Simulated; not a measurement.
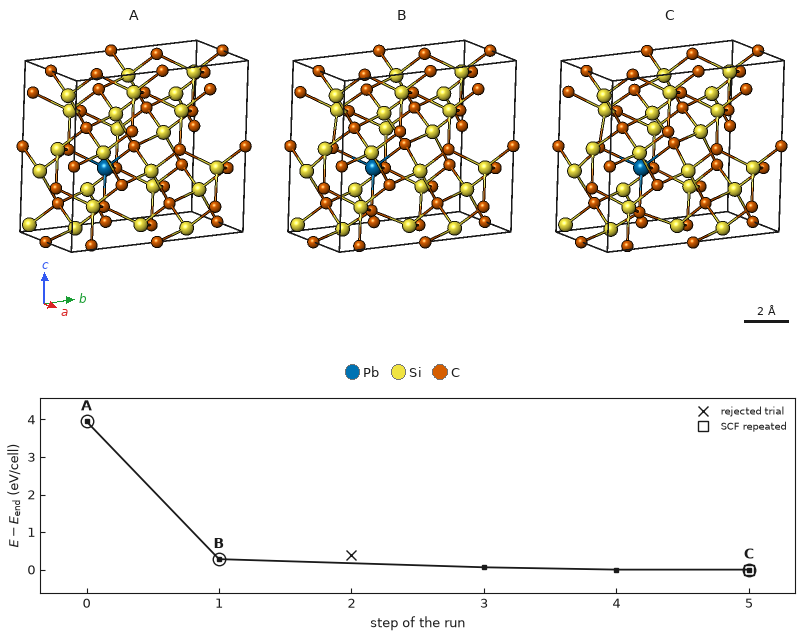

Frames of a relaxation of a defect cell of composition Si$_{23}$PbC$_{24}$, marked on the history of the run. A ball-and-stick model of the cell of the calculation (origin shifted), seen slightly off an axis.

Case: Pb on a Si site (b), charge +0, atoms relaxed at the host's cell.

Computed with DFT PBE, scalar-relativistic, plane waves, PAW. Set-up: plane-wave cutoff 420 eV; k-point mesh 2 × 2 × 2; occupations gaussian; smearing width 0.01 eV; mesh shifted by (0.5, 0.5, 0.5); no spin polarisation; atoms relaxed in a fixed cell; force threshold 0.025 eV/Å; at most 45 steps.

What happens along the run?

Answer. The largest moves, 0.26 Å, are those of C atoms. Largest moves by element: C 0.26 Å, Si 0.06 Å, Pb 0.01 Å. The cell stays as it was. Among the contacts that change: C–Pb 1.893 → 2.162 Å, C–Si 1.893 → 1.851 Å, C–Si 1.907 → 1.866 Å, C–Si 1.893 → 1.911 Å. Among the angles between lasting bonds that change: C–Si–C 109.4° → 102.3°, Pb–C–Si 109.5° → 102.6°, Si–C–Si 109.4° → 115.8°. Over 3 accepted moves (5 points after the start) the energy falls by 3.947 eV per cell of the calculation. Largest force component: 8.3 eV/Å at the start, 0.02 eV/Å at the end. The line search rejected the trial step at point 2 of the run, counted from 0. 1 step only repeated the SCF at the same geometry. From step 0 to 1: a C atom moves most (0.20 Å), energy −3.668 eV per cell of the calculation. From step 1 to 5: C atoms move most (0.08 Å), energy −0.279 eV per cell of the calculation.

```csv
step,"E − E(0), meV/atom","largest force component, eV/Å",note
0,0.00,8.3037,
1,-76.41,1.7096,
2,-74.10,1.2374,rejected
3,-80.94,0.7263,
4,-82.23,0.0193,
5,-82.23,0.0202,"same geometry, SCF repeated"
```

Limits of the set-up: the periodic images lie only 8.0 Å apart, so the values are limited by the cell's size.

Time and hardware: a run of the PBE relaxation behind this (48 atoms in its input) took 59 s (wall time) on 4 threads of Arm Neoverse V1, with a peak memory of 1.1 GiB. Command: `dft run input.yaml --threads 4 --pin off --max-ram 6144MiB --backend cpu --events-out ev --progress --plain --runs-dir out`. The machine was shared, and the program was a development build.
